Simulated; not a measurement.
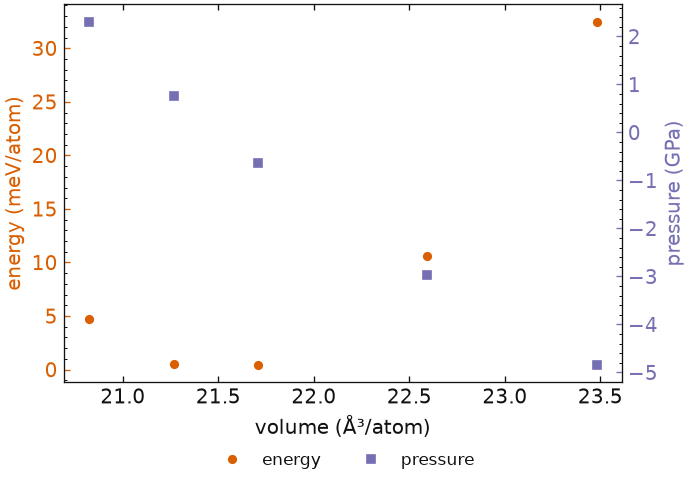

Plotted: energy and pressure against volume for GeSe, space group Fm-3m (No. 225).

Cell as given: a = 3.972 Å, b = 3.972 Å, c = 3.972 Å, α = 60.00°, β = 60.00°, γ = 60.00°; 2 atoms.

Method: all-electron LAPW DFT, no spin polarisation; energies at scaled volumes of the given cell, shape and fractions fixed, counted from the fit's minimum, third-order Birch-Murnaghan fit. Level: PBEsol.

k mesh 8×8×8; occupations Fermi–Dirac; smearing width 0.05 eV; potentials all electron LAPW, scalar relativistic; program settings basis error eV/atom 0.001.

The points at volume 22.15 Å³/atom and 23.04 Å³/atom are left out of the plot. What values does the calculation give there?

```tsv
volume (Å³/atom)	energy (meV/atom)	pressure (GPa)
22.15	3.90	-1.87
23.04	20.26	-3.97
```

Timing: the PBEsol equation of state behind this (2 atoms in its input) took 55 s of wall time on one thread of Arm Neoverse V1. The host was shared with other jobs. The program was a development build.
